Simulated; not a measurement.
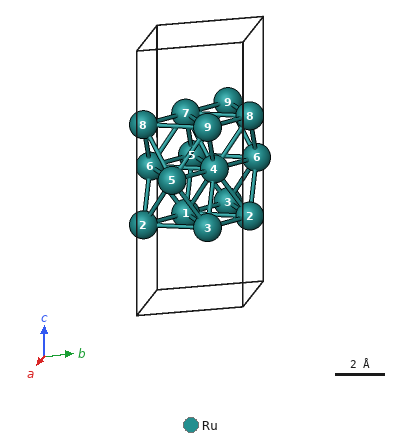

Figure 1. The input geometry (ball-and-stick view of the cell of the calculation, with the vacuum cut short, seen slightly off an axis; atoms are numbered from 1 in the order of the input). An atom can appear more than once, as a periodic image.

Ru: geometry relaxation (part 1 of 2)

Ru (slab, 9 atoms in the cell), computed with DFT PBE+D3(BJ), scalar-relativistic, plane waves, PAW, no spin polarisation.

The structure derives from an entry of the Crystallography Open Database. The input holds or restrains some coordinates. Forces given for the steps count only the free coordinates. Figures and captions count atoms from 1; the log counts them from 0 in places.

What the program printed
```
Engine: dft, x86_64-unknown-linux-gnu
Pseudopotentials: kind: paw
Pseudopotential: Ru, paw, valence charge 16, recommended cutoff 420 eV (normal), Ru.paw
Functional definition: PBE
  parameter kappa = 0.804
  parameter beta = 0.06672455060314922
  exchange = pbe_x(kappa = kappa, mu = beta*pi^2/3)
  correlation = pbe_c(beta = beta)
Crystal: 9 atoms, lattice volume = 402.057 Å³
Basis set: ecut = 420 eV, 7889 PW (Γ), exchange–correlation on 64×64×288 points (8 copies of the dense FFT grid, shifted against one another)
Bands: 87, of which v1, the nominal top of the filled ones, is band 72 counted from 1 (71 counted from 0)
Symmetry: 18 space group operations
k-points: 7 of 36 (time reversal used)
Non-local potential: Ru, projectors of the file, l = 0: 3, l = 1: 2, l = 2: 2, l = 3: 1
PAW form: soft (Blöchl's): semilocal exchange-correlation on the pseudo side does not see the compensation charge
PAW one-centre angular grid: Ru, 590 points (default); XC on 64 Gauss nodes
Initial density: superposition of atomic densities (neutral atoms: chi_scale 0, normalization atom), corrected by the library's trained network
Initial wavefunctions: pseudopotential atomic-orbital guess
Functional: x = pbe(κ = 0.804, μ = 0.2195149727645171), c = pbe(β = 0.06672455060314922)
SCF iter   1: F=—  HF=-52905.778381 eV  |F-HF|=—  |Δ(HF+E_count)|=         —  Δρ=8.76e-3  dr2=4.83e-1  ethr=1.77e-3  p=0.000 e·Å  D=1.66e-13 V/Å  ΔV_dip=-0.00 eV  dr2_dipole=1.98e-6  V_vac-E_F(+/−)=4.71/4.71 eV  ⟨swp⟩=8.1  Hψ=2650  notcnv=0
efield: sawtooth ramp at fractional position 0.9500 (placed from the atoms, in the widest stretch of the axis that holds none; the zero of the levels goes with the place), width 0.1000; the density the first Hamiltonian is built on has a dipole p = 0.000 e·Å; the dipole correction subtracts the counter field D = 1.66e-13 V/Å, which shifts the + side's vacuum level by -0.00 eV against the − side's; the planar-averaged density in the ramp window peaks in size at 6.6e-6 e/Å³
preconditioner: auto → LDOS  [metal: Δε(μ)=0.021 eV  Ē_g=4.275 eV  σ=0.100 eV  W_gap=0.12  n_scr=80 (ndim 8)  ℏωp=15.7 eV  f_vac=0.618  D(μ)=8.61/eV (n_scr^D=66)  β→1.0]
SCF iter   2: F=—  HF=-52905.790758 eV  |F-HF|=—  |Δ(HF+E_count)|=   1.24e-2  Δρ=7.94e-3  dr2=5.28e-1  ethr=3.35e-4  p=0.000 e·Å  D=1.09e-6 V/Å  ΔV_dip=-0.00 eV  dr2_dipole=6.39e-6  V_vac-E_F(+/−)=4.83/4.83 eV  ⟨swp⟩=2.0  Hψ=1024  notcnv=0  defer=20
SCF iter   3: F=—  HF=-52905.755378 eV  |F-HF|=—  |Δ(HF+E_count)|=   3.54e-2  Δρ=1.62e-3  dr2=2.42e-2  ethr=3.35e-4  p=0.000 e·Å  D=6.43e-6 V/Å  ΔV_dip=-0.00 eV  dr2_dipole=3.21e-7  V_vac-E_F(+/−)=4.91/4.91 eV  ⟨swp⟩=2.0  Hψ=721  notcnv=0  defer=20
SCF iter   4: F=—  HF=-52905.755565 eV  |F-HF|=—  |Δ(HF+E_count)|=   1.87e-4  Δρ=5.36e-4  dr2=2.70e-3  ethr=1.68e-5  p=0.000 e·Å  D=1.87e-6 V/Å  ΔV_dip=-0.00 eV  dr2_dipole=1.02e-9  V_vac-E_F(+/−)=4.96/4.96 eV  ⟨swp⟩=2.0  Hψ=729  notcnv=0  defer=20
SCF iter   5: F=—  HF=-52905.756168 eV  |F-HF|=—  |Δ(HF+E_count)|=   6.04e-4  Δρ=1.00e-4  dr2=2.51e-4  ethr=1.87e-6  p=0.000 e·Å  D=1.00e-6 V/Å  ΔV_dip=-0.00 eV  dr2_dipole=5.80e-9  V_vac-E_F(+/−)=5.00/5.00 eV  ⟨swp⟩=2.0  Hψ=796  notcnv=0  defer=7
SCF iter   6: F=—  HF=-52905.756178 eV  |F-HF|=—  |Δ(HF+E_count)|=   9.32e-6  Δρ=8.53e-5  dr2=9.84e-5  ethr=1.74e-7  p=0.000 e·Å  D=1.38e-6 V/Å  ΔV_dip=-0.00 eV  dr2_dipole=5.45e-9  V_vac-E_F(+/−)=5.02/5.02 eV  ⟨swp⟩=2.1  Hψ=815  notcnv=0  defer=7
SCF iter   7: F=-52905.756165 eV  HF=-52905.756164 eV  |F-HF|=1.14e-6  |Δ(HF+E_count)|=   1.37e-5  Δρ=3.46e-5  dr2=7.39e-6  ethr=1.56e-8  p=0.000 e·Å  D=9.83e-8 V/Å  ΔV_dip=-0.00 eV  dr2_dipole=2.98e-9  V_vac-E_F(+/−)=5.02/5.02 eV  ⟨swp⟩=19.1  Hψ=6360  notcnv=0
SCF 1 converged in 7 iterations: F = -52905.756165 eV  dr2 = 7.39e-6
  greatest PAW one-centre occupation: 0.998 electrons in one spin orbital (limit 2), on the Ru atom at site 2 (counted from 0), in its partial waves of l = 0
relax step   1: F+E_penalty+E_count = -52905.75616506 eV  Δ(F+E_penalty+E_count) = +0.000e0 eV  max|allowed force component| = 8.244e-1 eV/Å  Δτ_max = 0.0000 Å  (7 SCF iters, dr2 threshold 2.25e-5 eV, accepted)
Initial density: handed on by an earlier stage of this run
Initial wavefunctions: those handed on with the density
SCF iter   1: F=—  HF=-52906.060449 eV  |F-HF|=—  |Δ(HF+E_count)|=         —  Δρ=1.69e-2  dr2=5.55e0  ethr=3.10e-3  p=-0.000 e·Å  D=-3.25e-7 V/Å  ΔV_dip=0.00 eV  dr2_dipole=1.32e0  V_vac-E_F(+/−)=4.98/4.98 eV  ⟨swp⟩=4.9  Hψ=1510  notcnv=0  defer=14
efield: sawtooth ramp at fractional position 0.9500 (handed on by an earlier solve), width 0.1000; the density the first Hamiltonian is built on has a dipole p = -0.000 e·Å; the dipole correction subtracts the counter field D = -3.25e-7 V/Å, which shifts the + side's vacuum level by +0.00 eV against the − side's; the planar-averaged density in the ramp window peaks in size at 2.8e-6 e/Å³
preconditioner: auto → LDOS  [metal: Δε(μ)=0.080 eV  Ē_g=4.523 eV  σ=0.100 eV  W_gap=0.37  n_scr=80 (ndim 8)  ℏωp=15.7 eV  f_vac=0.627  D(μ)=9.40/eV (n_scr^D=66)  β→1.0]
SCF iter   2: F=—  HF=-52905.997582 eV  |F-HF|=—  |Δ(HF+E_count)|=   6.29e-2  Δρ=1.43e-2  dr2=1.61e0  ethr=3.10e-3  p=-0.011 e·Å  D=-5.16e-3 V/Å  ΔV_dip=0.11 eV  dr2_dipole=1.81e-1  V_vac-E_F(+/−)=5.08/4.97 eV  ⟨swp⟩=2.4  Hψ=954  notcnv=0  defer=25
SCF iter   3: F=—  HF=-52905.878515 eV  |F-HF|=—  |Δ(HF+E_count)|=   1.19e-1  Δρ=4.53e-3  dr2=2.49e-1  ethr=1.12e-3  p=-0.001 e·Å  D=-6.09e-4 V/Å  ΔV_dip=0.01 eV  dr2_dipole=4.51e-2  V_vac-E_F(+/−)=5.00/4.99 eV  ⟨swp⟩=2.0  Hψ=863  notcnv=0  defer=26
SCF iter   4: F=—  HF=-52905.869595 eV  |F-HF|=—  |Δ(HF+E_count)|=   8.92e-3  Δρ=8.01e-4  dr2=8.76e-3  ethr=1.73e-4  p=-0.002 e·Å  D=-1.00e-3 V/Å  ΔV_dip=0.02 eV  dr2_dipole=1.62e-3  V_vac-E_F(+/−)=5.00/4.98 eV  ⟨swp⟩=2.0  Hψ=795  notcnv=0  defer=26
SCF iter   5: F=—  HF=-52905.870347 eV  |F-HF|=—  |Δ(HF+E_count)|=   7.52e-4  Δρ=3.74e-4  dr2=2.19e-3  ethr=6.08e-6  p=-0.001 e·Å  D=-5.24e-4 V/Å  ΔV_dip=0.01 eV  dr2_dipole=4.96e-4  V_vac-E_F(+/−)=4.98/4.97 eV  ⟨swp⟩=2.0  Hψ=836  notcnv=0  defer=25
SCF iter   6: F=—  HF=-52905.870462 eV  |F-HF|=—  |Δ(HF+E_count)|=   1.15e-4  Δρ=9.70e-5  dr2=1.40e-4  ethr=1.52e-6  p=-0.000 e·Å  D=-4.98e-5 V/Å  ΔV_dip=0.00 eV  dr2_dipole=2.86e-5  V_vac-E_F(+/−)=4.97/4.97 eV  ⟨swp⟩=1.9  Hψ=695  notcnv=0  defer=25
SCF iter   7: F=-52905.870463 eV  HF=-52905.870470 eV  |F-HF|=7.37e-6  |Δ(HF+E_count)|=   8.35e-6  Δρ=4.70e-5  dr2=1.91e-5  ethr=2.95e-8  p=0.001 e·Å  D=2.51e-4 V/Å  ΔV_dip=-0.01 eV  dr2_dipole=1.52e-6  V_vac-E_F(+/−)=4.96/4.97 eV  ⟨swp⟩=21.4  Hψ=6751  notcnv=0
SCF 2 converged in 7 iterations: F = -52905.870463 eV  dr2 = 1.91e-5
  greatest PAW one-centre occupation: 0.998 electrons in one spin orbital (limit 2), on the Ru atom at site 8 (counted from 0), in its partial waves of l = 0
relax step   2: F+E_penalty+E_count = -52905.87046299 eV  Δ(F+E_penalty+E_count) = -1.143e-1 eV  max|allowed force component| = 5.858e-1 eV/Å  Δτ_max = 0.1952 Å  (7 SCF iters, dr2 threshold 4.25e-5 eV, accepted)
iter 1 solved again at ethr=3.39e-4 eV; its pass at ethr=3.10e-3 eV (dr2=4.88e-1 eV) is discarded
SCF iter   1: F=—  HF=-52905.939847 eV  |F-HF|=—  |Δ(HF+E_count)|=         —  Δρ=5.20e-3  dr2=5.02e-1  ethr=3.39e-4  p=0.001 e·Å  D=2.50e-4 V/Å  ΔV_dip=-0.01 eV  dr2_dipole=1.14e-1  V_vac-E_F(+/−)=4.97/4.98 eV  ⟨swp⟩=1.6  Hψ=1765  notcnv=0  defer=25
efield: sawtooth ramp at fractional position 0.9500 (handed on by an earlier solve), width 0.1000; the density the first Hamiltonian is built on has a dipole p = 0.001 e·Å; the dipole correction subtracts the counter field D = 2.50e-4 V/Å, which shifts the + side's vacuum level by -0.01 eV against the − side's; the planar-averaged density in the ramp window peaks in size at 2.8e-6 e/Å³
preconditioner: auto → LDOS  [metal: Δε(μ)=0.027 eV  Ē_g=4.429 eV  σ=0.100 eV  W_gap=0.15  n_scr=80 (ndim 8)  ℏωp=15.7 eV  f_vac=0.625  D(μ)=9.30/eV (n_scr^D=66)  β→1.0]
SCF iter   2: F=—  HF=-52905.933268 eV  |F-HF|=—  |Δ(HF+E_count)|=   6.58e-3  Δρ=5.08e-3  dr2=3.06e-1  ethr=3.39e-4  p=0.004 e·Å  D=1.91e-3 V/Å  ΔV_dip=-0.04 eV  dr2_dipole=4.68e-2  V_vac-E_F(+/−)=4.94/4.98 eV  ⟨swp⟩=2.0  Hψ=798  notcnv=0  defer=25
SCF iter   3: F=—  HF=-52905.922174 eV  |F-HF|=—  |Δ(HF+E_count)|=   1.11e-2  Δρ=1.75e-3  dr2=4.51e-2  ethr=2.12e-4  p=0.000 e·Å  D=2.02e-4 V/Å  ΔV_dip=-0.00 eV  dr2_dipole=8.20e-3  V_vac-E_F(+/−)=4.97/4.98 eV  ⟨swp⟩=2.1  Hψ=860  notcnv=0  defer=25
SCF iter   4: F=—  HF=-52905.920596 eV  |F-HF|=—  |Δ(HF+E_count)|=   1.58e-3  Δρ=3.17e-4  dr2=1.37e-3  ethr=3.13e-5  p=0.001 e·Å  D=5.45e-4 V/Å  ΔV_dip=-0.01 eV  dr2_dipole=1.93e-4  V_vac-E_F(+/−)=4.97/4.98 eV  ⟨swp⟩=1.7  Hψ=685  notcnv=0  defer=25
SCF iter   5: F=—  HF=-52905.921249 eV  |F-HF|=—  |Δ(HF+E_count)|=   6.53e-4  Δρ=1.33e-4  dr2=4.45e-4  ethr=9.55e-7  p=0.001 e·Å  D=4.41e-4 V/Å  ΔV_dip=-0.01 eV  dr2_dipole=1.04e-4  V_vac-E_F(+/−)=4.97/4.98 eV  ⟨swp⟩=2.0  Hψ=866  notcnv=0  defer=26
SCF iter   6: F=—  HF=-52905.921276 eV  |F-HF|=—  |Δ(HF+E_count)|=   2.73e-5  Δρ=5.20e-5  dr2=2.84e-5  ethr=3.09e-7  p=0.001 e·Å  D=3.86e-4 V/Å  ΔV_dip=-0.01 eV  dr2_dipole=3.12e-6  V_vac-E_F(+/−)=4.97/4.98 eV  ⟨swp⟩=2.0  Hψ=679  notcnv=0  defer=26
SCF iter   7: F=-52905.921285 eV  HF=-52905.921286 eV  |F-HF|=9.51e-7  |Δ(HF+E_count)|=   1.01e-5  Δρ=1.99e-5  dr2=3.24e-6  ethr=1.49e-8  p=0.001 e·Å  D=2.97e-4 V/Å  ΔV_dip=-0.01 eV  dr2_dipole=2.65e-7  V_vac-E_F(+/−)=4.98/4.98 eV  ⟨swp⟩=21.9  Hψ=6294  notcnv=0
SCF 3 converged in 7 iterations: F = -52905.921285 eV  dr2 = 3.24e-6
  Residual-converged pass: ⟨swp⟩=1.0  Hψ=637  notcnv=0  max |occ|·‖R‖ = 6.8e-9 eV (tolerance 1.0e-8 eV)  dr2=3.24e-6  dr2_onsite=4.79e-8  max |Δocc| = 6.6e-11
relax step   3: F+E_penalty+E_count = -52905.92128527 eV  Δ(F+E_penalty+E_count) = -5.082e-2 eV  max|allowed force component| = 4.289e-2 eV/Å  Δτ_max = 0.0633 Å  (7 SCF iters, dr2 threshold 2.14e-5 eV, accepted)
SCF iter   1: F=—  HF=-52905.920875 eV  |F-HF|=—  |Δ(HF+E_count)|=         —  Δρ=2.29e-4  dr2=1.27e-3  ethr=7.88e-6  p=0.001 e·Å  D=2.97e-4 V/Å  ΔV_dip=-0.01 eV  dr2_dipole=3.56e-4  V_vac-E_F(+/−)=4.98/4.98 eV  ⟨swp⟩=2.0  Hψ=808  notcnv=0
efield: sawtooth ramp at fractional position 0.9500 (handed on by an earlier solve), width 0.1000; the density the first Hamiltonian is built on has a dipole p = 0.001 e·Å; the dipole correction subtracts the counter field D = 2.97e-4 V/Å, which shifts the + side's vacuum level by -0.01 eV against the − side's; the planar-averaged density in the ramp window peaks in size at 3.1e-6 e/Å³
preconditioner: auto → LDOS  [metal: Δε(μ)=0.029 eV  Ē_g=4.423 eV  σ=0.100 eV  W_gap=0.16  n_scr=80 (ndim 8)  ℏωp=15.7 eV  f_vac=0.625  D(μ)=8.88/eV (n_scr^D=66)  β→1.0]
SCF iter   2: F=—  HF=-52905.920845 eV  |F-HF|=—  |Δ(HF+E_count)|=   3.00e-5  Δρ=2.01e-4  dr2=4.19e-4  ethr=8.83e-7  p=0.000 e·Å  D=2.14e-4 V/Å  ΔV_dip=-0.00 eV  dr2_dipole=5.96e-5  V_vac-E_F(+/−)=4.98/4.98 eV  ⟨swp⟩=1.7  Hψ=798  notcnv=0  defer=3
SCF iter   3: F=—  HF=-52905.920839 eV  |F-HF|=—  |Δ(HF+E_count)|=   6.22e-6  Δρ=8.16e-5  dr2=8.39e-5  ethr=2.91e-7  p=0.000 e·Å  D=1.47e-4 V/Å  ΔV_dip=-0.00 eV  dr2_dipole=1.76e-5  V_vac-E_F(+/−)=4.98/4.99 eV  ⟨swp⟩=2.0  Hψ=832  notcnv=0  defer=3
SCF iter   4: F=—  HF=-52905.921507 eV  |F-HF|=—  |Δ(HF+E_count)|=   6.68e-4  Δρ=1.36e-5  dr2=6.23e-6  ethr=5.83e-8  p=0.000 e·Å  D=1.08e-4 V/Å  ΔV_dip=-0.00 eV  dr2_dipole=1.99e-6  V_vac-E_F(+/−)=4.98/4.99 eV  ⟨swp⟩=1.7  Hψ=726  notcnv=0  defer=3
SCF iter   5: F=—  HF=-52905.921508 eV  |F-HF|=—  |Δ(HF+E_count)|=   1.47e-6  Δρ=7.60e-6  dr2=5.42e-7  ethr=4.33e-9  p=0.000 e·Å  D=5.50e-5 V/Å  ΔV_dip=-0.00 eV  dr2_dipole=3.40e-8  V_vac-E_F(+/−)=4.98/4.99 eV  ⟨swp⟩=2.1  Hψ=796  notcnv=0  defer=3
SCF iter   6: F=—  HF=-52905.921508 eV  |F-HF|=—  |Δ(HF+E_count)|=   5.41e-8  Δρ=4.29e-6  dr2=3.03e-7  ethr=6.94e-11  p=0.000 e·Å  D=2.46e-5 V/Å  ΔV_dip=-0.00 eV  dr2_dipole=8.55e-8  V_vac-E_F(+/−)=4.98/4.99 eV  ⟨swp⟩=17.0  Hψ=5211  notcnv=0
SCF iter   7: F=-52905.921508 eV  HF=-52905.921508 eV  |F-HF|=1.12e-9  |Δ(HF+E_count)|=   7.04e-8  Δρ=1.23e-6  dr2=3.16e-8  ethr=6.94e-11  p=0.000 e·Å  D=1.34e-5 V/Å  ΔV_dip=-0.00 eV  dr2_dipole=1.57e-9  V_vac-E_F(+/−)=4.99/4.99 eV  ⟨swp⟩=10.3  Hψ=4541  notcnv=0
SCF 4 converged in 7 iterations: F = -52905.921508 eV  dr2 = 3.16e-8
relax step   4: F+E_penalty+E_count = -52905.92150830 eV  Δ(F+E_penalty+E_count) = -2.230e-4 eV  max|allowed force component| = 1.801e-4 eV/Å  Δτ_max = 0.0033 Å  (7 SCF iters, accepted)
```

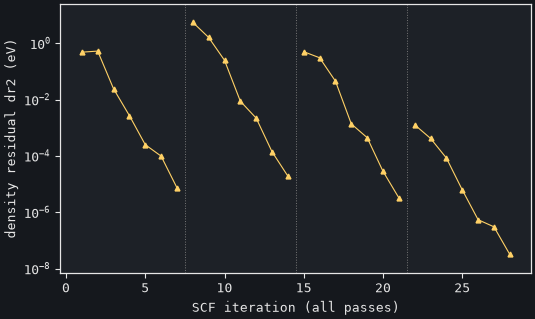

Figure 2. Convergence of the self-consistent field: density residual dr2 against the SCF iteration. The dotted lines part the SCF passes of the relaxation: geometry steps, rejected trials and re-solves on a re-selected basis. The passes take 7, 7, 7 and 7 iterations.

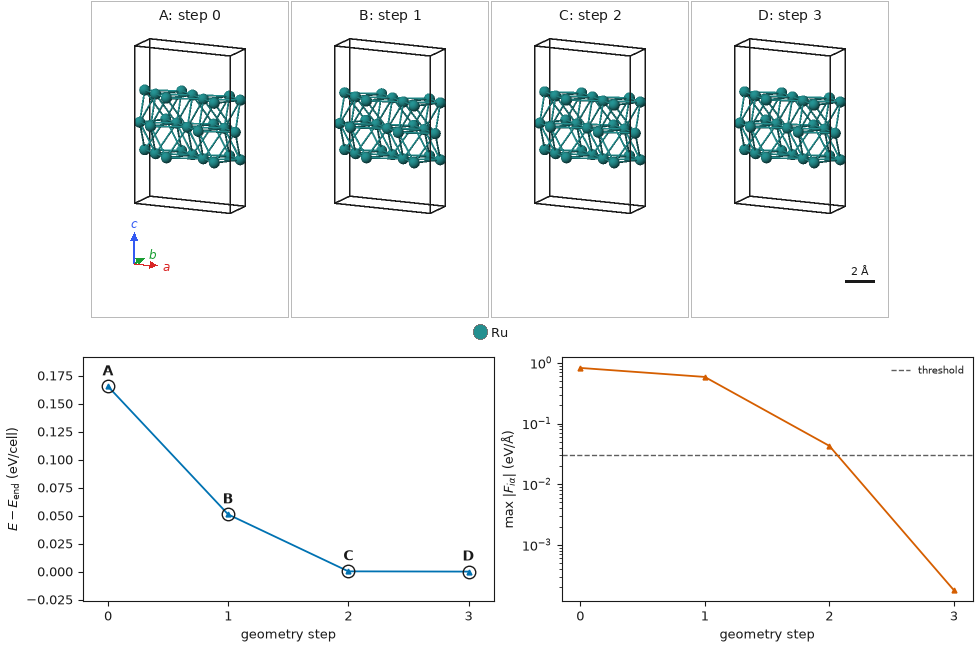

Figure 3. Frames of the restrained relaxation (ball-and-stick view of the 2 × 1 repeat of the cell, with the vacuum cut short, seen slightly off an axis) above the curves, on which the letters mark them (the first geometry is step 0 here and step 1 in the log).

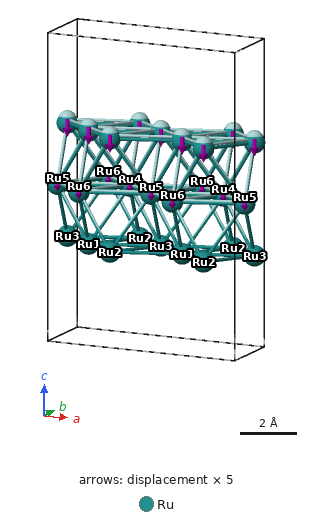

Figure 4. Start (faint) and end (solid) with the displacements as pink arrows, magnified 5 times (ball-and-stick view of the 2 × 1 repeat of the cell, with the vacuum cut short, seen slightly off an axis). After 3 geometry steps the energy has fallen by 0.165 eV per cell of the calculation. Largest force component: 0.82 eV/Å at the start, 0.00018 eV/Å at the end. The largest moves, 0.13 Å, are those of Ru7, Ru8 and Ru9. The cell doesn't change. Among the contacts that change: Ru1–Ru4 2.641 → 2.589 Å. (Atoms are counted from 1 in the order of the input.)

Timing: a run of the PBE+D3(BJ) relaxation behind this (9 atoms in its input) took 1.8 min of wall time on 2 threads of Intel Xeon at 2.5 GHz (Skylake/Cascade Lake), with a peak memory of 0.78 GiB. Command: `dft run input.yaml --threads 2 --pin off --max-ram 5120MiB --backend cpu --events-out ev --progress --plain --runs-dir out`. The host was shared with other jobs. The program was a development build.
